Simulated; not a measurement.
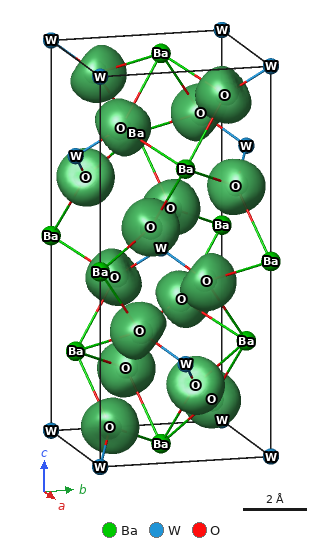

The picture shows: BaWO$_{4}$. Isosurface of the electron localisation function at 0.7 (green), seen slightly off an axis. Core shells and regions of very low density are left out. Sticks mark near contacts.

Space group I4₁/a; a cell that goes back to a database of computed crystals (as listed there, or changed since), not necessarily the ambient phase.

All numbers below come from DFT HSE06, scalar-relativistic, plane waves, PAW.

In a PAW calculation such maps are meaningful between the atoms, not at the nuclei.

**Identify the bonds, lone pairs and shells in this picture.**

At this value the surface marks out 16 regions wrapped around O (the valence shell of each), counted in one cell of 24 atoms. Any copies at cell faces, edges or corners count once. Along the contacts the grid gives the following. W–O (1.79 Å): the ELF peaks at about 0.75 in the valence shell of O, 0.6 Å from its nucleus, and drops to about 0.30 between the two atoms. Ba–O (2.76 Å): the ELF is about 0.15 at the midpoint (an ionic contact with no shared pair).

**Does the calculation give a band gap?**

It is gapped, with a Kohn–Sham gap of 6.2 eV at the computed k-points, an upper bound to the gap of this method.

Time and hardware: the HSE06 single point behind this (12 atoms in its input) needed 13 s of wall time on 8 threads of Intel Xeon Platinum 8259CL (Skylake/Cascade Lake), with a peak memory of 1.6 GiB. The command was `dft run input.yaml --threads 8 --pin off --max-ram 32768MiB --backend cpu --events-out ev --progress --plain --runs-dir out`. The host was shared, and the program was a development build.
